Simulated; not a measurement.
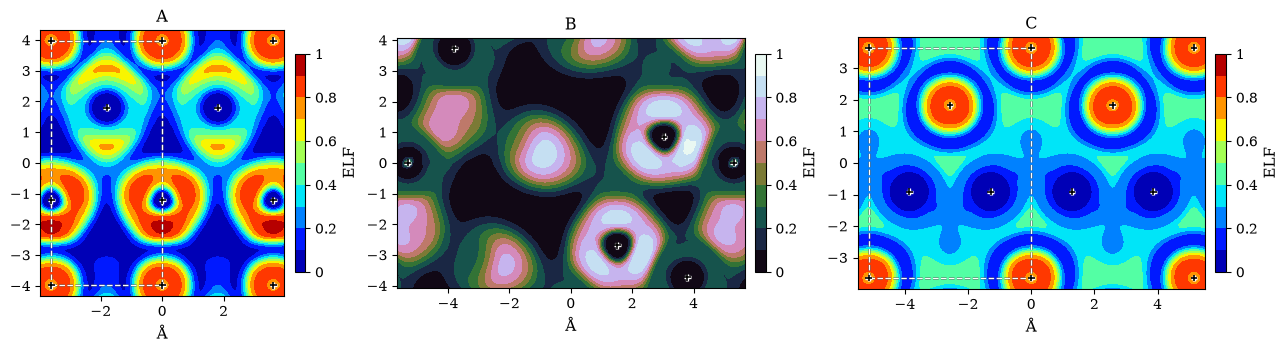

The ELF of 3 systems, each on a plane through atoms (crosses mark nuclei in the plane).

These are results of DFT r2SCAN, scalar-relativistic, plane waves, PAW, not measurements.

System 1: InGaP₂, the (110) plane of the calculation cell. Space group R3m; a cell that goes back to a database of computed crystals (as listed there, or changed since), not necessarily the ambient phase.

```yaml
crystal:
  lattice:
    - [0.00000, 2.31736, -6.58823]
    - [-4.01379, 0.00000, 0.00000]
    - [2.00689, 10.42813, 0.00000]
  atoms:
    - { symbol: In, position: [0.49818, 0.16687, 0.33374] }
    - { symbol: In, position: [0.49818, 0.83354, 0.66707] }
    - { symbol: In, position: [0.49818, 0.50020, 0.00040] }
    - { symbol: Ga, position: [0.99928, 0.00008, 0.00016] }
    - { symbol: Ga, position: [0.99928, 0.66675, 0.33349] }
    - { symbol: Ga, position: [0.99928, 0.33341, 0.66683] }
    - { symbol: P, position: [0.64209, 0.03977, 0.07953] }
    - { symbol: P, position: [0.64209, 0.70643, 0.41287] }
    - { symbol: P, position: [0.64209, 0.37310, 0.74620] }
    - { symbol: P, position: [0.11044, 0.20995, 0.41990] }
    - { symbol: P, position: [0.11044, 0.87662, 0.75323] }
    - { symbol: P, position: [0.11044, 0.54328, 0.08657] }
```

System 2: HfGeS, the (010) plane of the conventional cell. Space group P4/nmm.

System 3: HfZn₂, the (100) plane of the conventional cell. Space group Imma; changed on purpose from its base cell (strain along c alone, the other axes held, atoms relaxed: -1.5 %).

Q: Which map belongs to which system?

A: Panel A is system 2, HfGeS: the plane holds Hf, Ge and S. Hf–Ge (2.83 Å): the ELF peaks at about 0.65 in the valence shell of Ge, 1.2 Å from its nucleus, and is about 0.45 at the midpoint. Panel B is system 1, InGaP₂: the plane holds In, Ga and P. In–P (2.50 Å): the ELF peaks at about 0.90 in the valence shell of P, 0.9 Å from its nucleus, and is about 0.55 at the midpoint. Panel C is system 3, HfZn₂: the plane holds Hf and Zn. Hf–Hf (3.15 Å): the ELF is about 0.30 at the midpoint.

Wall times: r2SCAN single point (12 atoms), 98 s on 2 threads of Arm Neoverse V2; r2SCAN relaxation (6 atoms), 6.2 min on one thread of Arm Neoverse V2; r2SCAN cell relaxation (6 atoms), 8 min on one thread of Arm Neoverse V1. Launch command of the longest: `dft run input.yaml --threads 1 --pin off --max-ram 2560MiB --backend cpu --events-out ev --progress --plain --runs-dir out`. Each time covers all that its run computed. The hosts were shared with other jobs. The program was a development build.
